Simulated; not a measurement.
# SiC$_{17}$ (cell with a defect): what the fields show

Input file:

```
crystal:
  lattice:
    - [3.6971071442, -2.1345258049, -3.5674261305]
    - [-3.6971071441, -2.1345258049, -3.5674261305]
    - [-1.0e-10, 4.2690516098, -3.5674261305]
  atoms:
    - { symbol: Si, position: [0.2222222222, 0.5555555556, 0.2222222222] }
    - { symbol: C, position: [0.8888888889, 0.5555555556, 0.5555555556] }
    - { symbol: C, position: [0.5555555556, 0.2222222222, 0.2222222222] }
    - { symbol: C, position: [0.5555555556, 0.5555555556, 0.8888888889] }
    - { symbol: C, position: [0.2222222222, 0.2222222222, 0.5555555556] }
    - { symbol: C, position: [0.8888888889, 0.8888888889, 0.2222222222] }
    - { symbol: C, position: [0.8888888889, 0.2222222222, 0.8888888889] }
    - { symbol: C, position: [0.5555555556, 0.8888888889, 0.5555555556] }
    - { symbol: C, position: [0.2222222222, 0.8888888889, 0.8888888889] }
    - { symbol: C, position: [0.4444444444, 0.4444444444, 0.1111111111] }
    - { symbol: C, position: [0.1111111111, 0.4444444444, 0.4444444444] }
    - { symbol: C, position: [0.7777777778, 0.1111111111, 0.1111111111] }
    - { symbol: C, position: [0.7777777778, 0.4444444444, 0.7777777778] }
    - { symbol: C, position: [0.4444444444, 0.1111111111, 0.4444444444] }
    - { symbol: C, position: [0.1111111111, 0.7777777778, 0.1111111111] }
    - { symbol: C, position: [0.1111111111, 0.1111111111, 0.7777777778] }
    - { symbol: C, position: [0.7777777778, 0.7777777778, 0.4444444444] }
    - { symbol: C, position: [0.4444444444, 0.7777777778, 0.7777777778] }
basis:
  ecutwfc: 420
  xc_grid: 2
kpoints:
  mp_grid: { grid: [7, 7, 7], shift: [0.0, 0.0, 0.0] }
hamiltonian:
  xc: pbe
  dispersion: d3bj
scf:
  occupations: { method: gaussian, width: 0.1 }
output:
  forces: true
  stress: false
  eigenvalues: true
  write_density: true
  write_potential: true
  elf: true
  volumetric_format: npy
relax:
  adjacent_minimum: "off"
  f_tol: 0.025
  max_steps: 45
```

Command:

```sh
dft run input.yaml --threads 4 --pin off --max-ram 10240MiB --backend cpu --events-out ev --progress --plain --runs-dir out
```

The fields are those of the run's last geometry, not of the input's.

These are results of an electronic-structure code, DFT PBE+D3(BJ), scalar-relativistic, plane waves, PAW, not measurements.

In a PAW calculation such maps are meaningful between the atoms, not at the nuclei.

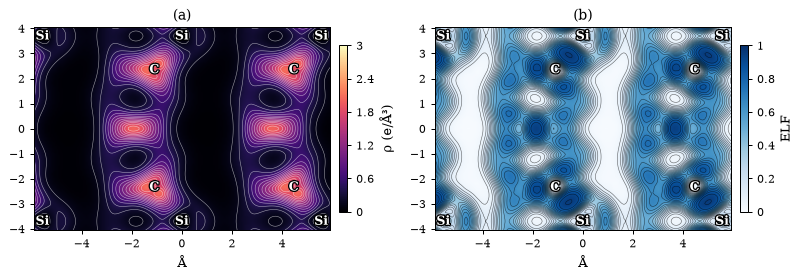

Figure 1. (a) valence charge density (pseudo); (b) electron localisation function on the (110) plane of the calculation cell.

Question: What does the map show?

Answer: The section cuts through Si and C sites.
Atoms just off the plane (C, 0.4 Å away) can leave unmarked features too.
Si–C (1.75 Å): ρ is about 1.1 e/Å³ halfway; the ELF peaks at about 0.95 between the atoms.
Between the atoms the lowest density in this plane is 0.01 e/Å³.

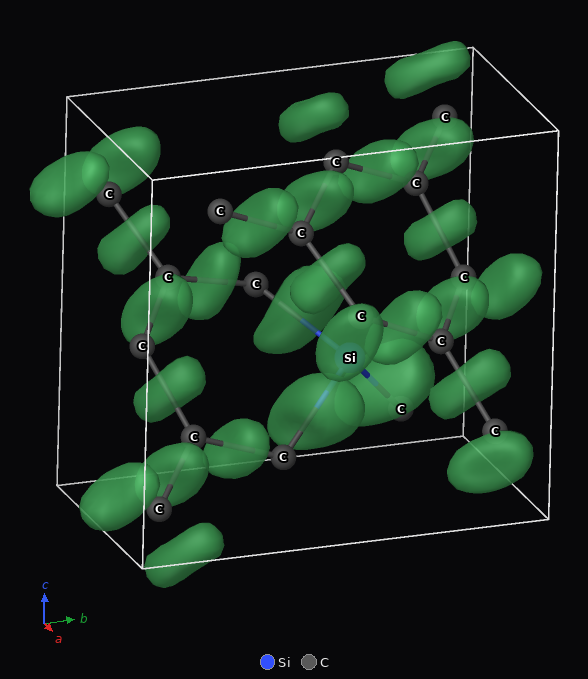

Figure 2. Isosurface of the ELF at 0.8 (green), seen slightly off an axis. Core shells and regions of very low density are left out. Sticks mark near contacts.

Question: Describe the localisation domains.

Answer: At this value the surface marks out 24 regions between bonded C–C atoms and three regions between bonded C–Si atoms, counted in one cell of 18 atoms. Regions shared between cells count once.


C–C (1.40 Å): the ELF peaks at about 0.95 between the atoms.

Question: Metal or insulator at this level of theory?

Answer: It has no gap at the Fermi level in this calculation.

A run of the PBE+D3(BJ) relaxation behind this (18 atoms in its input) took 2.4 min (wall time) on 4 threads of Intel Xeon Platinum 8124M (Skylake/Cascade Lake), with a peak memory of 0.73 GiB. The host was shared, so the time is rough. The program was a development build.
